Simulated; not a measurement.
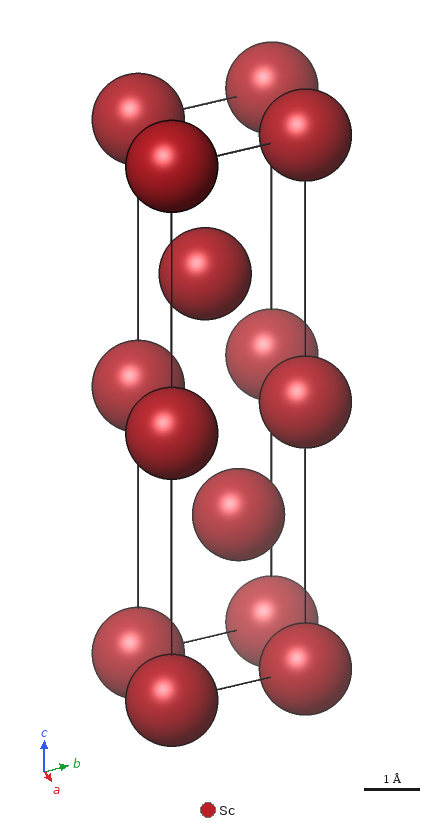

Shown here is a spheres-only view of the crystal, taken slightly off an axis. Thin lines show the conventional unit cell, with boundary atoms drawn in all their periodic places.

How many atoms count towards one cell?

Answer. 4 (scandium), counting shared atoms by their share.

What lattice type does the structure have?

Answer. Primitive hexagonal.

Identify the space group.

Answer. P6_3/mmc (No. 194), with Sc on 2a and Sc on 2c.

Origin of the cell: a structure listed in the Materials Project, with elements exchanged, so it need not be a known form of the compound. The geometry comes from a coarse first relaxation with the program, DFT PBE+D3(BJ), scalar-relativistic, plane waves, PAW.

Time and hardware: the PBE+D3(BJ) cell relaxation behind this (4 atoms in its input) needed 20 s on one thread of Arm Neoverse V2, with a peak memory of 0.39 GiB. The host was shared with other jobs. The program was a development build.
